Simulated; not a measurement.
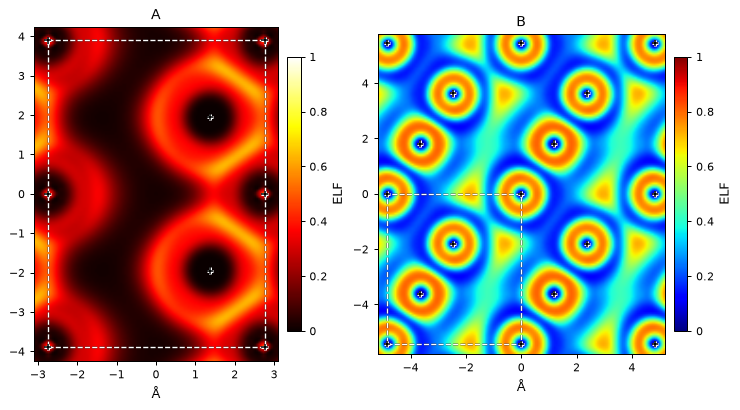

The ELF of 2 systems, each on a plane through atoms (crosses mark nuclei in the plane).

These are results of DFT LDA, scalar-relativistic, plane waves, PAW, not measurements.

System 1: GaSb, the (101) plane of the conventional cell. Space group F-43m; computed pressure about 30 GPa in this cell.

System 2: Nb₂N, the (110) plane of the conventional cell. Space group P-3m1; a cell that goes back to a database of computed crystals (as listed there, or changed since), not necessarily the ambient phase; not relaxed (largest force 0.4 eV/Å); computed pressure about −11 GPa in this cell; computed without spin polarisation.

Which map belongs to which system?

Answer. Panel A is system 1, GaSb: the plane holds Ga and Sb. Ga–Sb (2.39 Å): the ELF peaks at about 0.65 between the atoms. Panel B is system 2, Nb₂N: the plane holds Nb and N. Nb–N (2.17 Å): the ELF peaks at about 0.80 in the valence shell of N, 0.6 Å from its nucleus, and drops to about 0.20 between the two atoms: no shared electron pair shows on this line.

Wall-clock times: LDA single point (3 atoms), 65 s; LDA cell relaxation (2 atoms), 69 s. They ran on one thread of Arm Neoverse V1. Each time covers all that its run computed. The hosts were shared, so the times are rough. The program was a development build.
